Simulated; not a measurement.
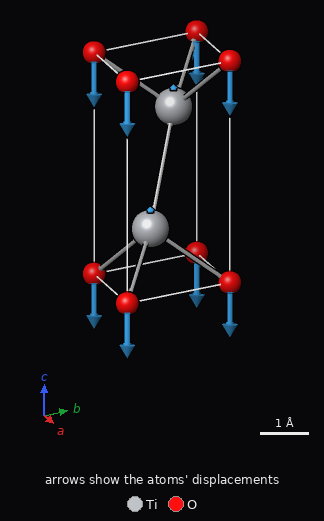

One vibrational mode of crystalline Ti₂O at the zone centre. Displacements are drawn as blue arrows; their common scale and sign are arbitrary. Style: ball-and-stick. Shown: the cell of the calculation, slightly off an axis.

Level of theory: DFT PBEsol, scalar-relativistic, plane waves, PAW. (plane-wave cutoff 420 eV; k-point mesh 18 × 18 × 10; occupations fermi dirac; smearing width 0.15 eV; no spin polarisation)

The frequencies depend somewhat on the k-mesh and the smearing.

### Describe the mode and give its frequency.

This is the A₂u mode at 504 cm⁻¹, the highest optical level, infrared-active by symmetry. The O sublattice moves against the Ti sublattice, along c; the kinetic energy is shared as O 86 %, Ti 14 %. In this calculation the crystal has no gap, so free carriers would screen its infrared response.

Run time: the PBEsol phonon run behind this needed 12 min (wall time) on 2 threads of Intel Xeon 6975P-C (Granite Rapids), with a peak memory of 3.6 GiB. The host was shared, and the program was a development build.
